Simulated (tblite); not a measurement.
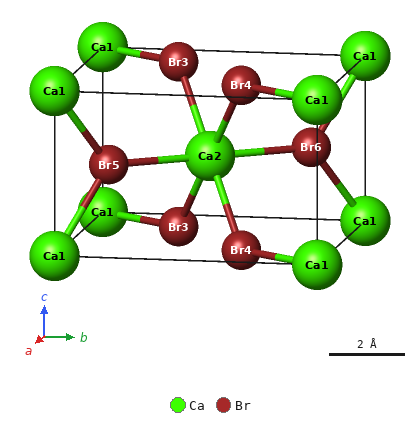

*The structure (ball-and-stick view of the cell of the calculation, seen slightly off an axis; atoms are numbered from 1 in the order of the input). An atom can appear more than once, as a periodic image.*

# Single-point calculation, with input and output: CaBr2

System: CaBr2 (Pnnm, 6 atoms in the cell).
Method: GFN2-xTB tight binding on a periodic cluster of cells at the zone centre (tblite 0.8.0).

The structure derives from an entry of the Crystallography Open Database. The geometry comes from this level: r2SCAN (a point of a series of volumes). It belongs to a series of runs on one base structure; here: volume +12%.

What the program printed
```
------------------------------------------------------------
  cycle        total energy    energy error   density error
------------------------------------------------------------
      1     -135.2641619651  -1.3532637E+02   5.8095927E-01
      2     -140.4523069833  -5.1881450E+00   4.2125731E-01
      3     -140.6704611362  -2.1815415E-01   2.6222952E-01
      4     -141.3018959330  -6.3143480E-01   7.0348097E-02
      5     -140.9625032384   3.3939269E-01   1.4806781E-01
      6     -141.6436436385  -6.8114040E-01   2.0291171E-02
      7     -141.6456856427  -2.0420042E-03   1.6703123E-02
      8     -141.6551800250  -9.4943823E-03   7.6302960E-03
      9     -141.6567026440  -1.5226190E-03   7.2817388E-03
     10     -141.6583165728  -1.6139288E-03   2.1873660E-03
     11     -141.6584553832  -1.3881043E-04   1.2975876E-03
     12     -141.6585415074  -8.6124185E-05   1.5624581E-04
     13     -141.6585429528  -1.4453714E-06   8.8728777E-05
     14     -141.6585417703   1.1825292E-06   1.7256034E-04
     15     -141.6585429156  -1.1453316E-06   6.6421733E-05
     16     -141.6585431026  -1.8698435E-07   4.6512507E-05
     17     -141.6585425817   5.2089953E-07   1.0578123E-04
     18     -141.6585429900  -4.0830301E-07   5.3994054E-05
     19     -141.6585430899  -9.9945652E-08   2.8512613E-05
     20     -141.6585431203  -3.0406682E-08   1.1701616E-05
------------------------------------------------------------

 total:                                   2.653 sec
energy_per_cell -481.8406625621551
homo -12.73573915094768
lumo -7.037559453791675
stress [[-1.4784248149476644, 2.8445523848449225e-06, 1.8162264739616484e-06], [2.8445523848885514e-06, -1.9056680133097672, 1.6590497396682845e-06], [1.8162264739818182e-06, 1.6590497396895575e-06, -1.1499562792030735]]
charges [0.6426696391120477, 0.6426682066699188, -0.3213361198656967, -0.32133487694216795, -0.32133712392491454, -0.3213366660629074]
electrons 32.0
```

The run was set up as follows.

Input
```python
import json
from ase import Atoms
from ase.build import make_supercell
from ase.units import Bohr, GPa, Hartree
from tblite.interface import Calculator

atoms = Atoms(['Ca', 'Ca', 'Br', 'Br', 'Br', 'Br'],
              cell=[[6.84880879, 0.0, 0.0], [0.0, 7.19645362, 0.0], [0.0, 0.0, 4.50617639]],
              scaled_positions=[[0.0, 0.0, 0.0], [0.5, 0.5, 0.5], [0.264238585, 0.337174951, 0.0], [0.735761415, 0.662825049, 0.0], [0.764238585, 0.162825049, 0.5], [0.235761415, 0.837174951, 0.5]],
              pbc=True)
cluster = make_supercell(atoms, [[2, 0, 0], [0, 2, 0], [0, 0, 2]])
calc = Calculator('GFN2-xTB', cluster.numbers, cluster.positions / Bohr, lattice=cluster.cell[:] / Bohr, periodic=cluster.pbc)
calc.set('temperature', 0.02 / Hartree)
calc.set('max-iter', 150)
res = calc.singlepoint()
levels = res.get('orbital-energies') * Hartree
nv = round(res.get('orbital-occupations').sum() / 2)
cells = len(cluster) // len(atoms)
out = {'energy_per_cell': res.get('energy') * Hartree / cells, 'homo': levels[nv - 1], 'lumo': levels[nv],
       'stress': (-res.get('virial') * Hartree / cluster.get_volume() / GPa).tolist(), 'charges': res.get('charges')[:len(atoms)].tolist(), 'electrons': 2 * nv / cells}
json.dump(out, open('results.json', 'w'))
for key, value in out.items():
    print(key, value)
```

Launch command:
```bash
python run.py
```

Summary

| quantity | value |
| --- | --- |
| outcome | converged |
| space group (tolerance 0.01 Å) | Pnnm (58) |
| electrons treated | 32 |
| total energy | −481.8407 eV |
| band gap | 5.70 eV |
| pressure | −1.51 GPa |
| hardware | 1 thread of Arm Neoverse V2, 24 GiB of memory available, shared host |
| wall time | 3.2 s |
| peak memory | 0.11 GiB |
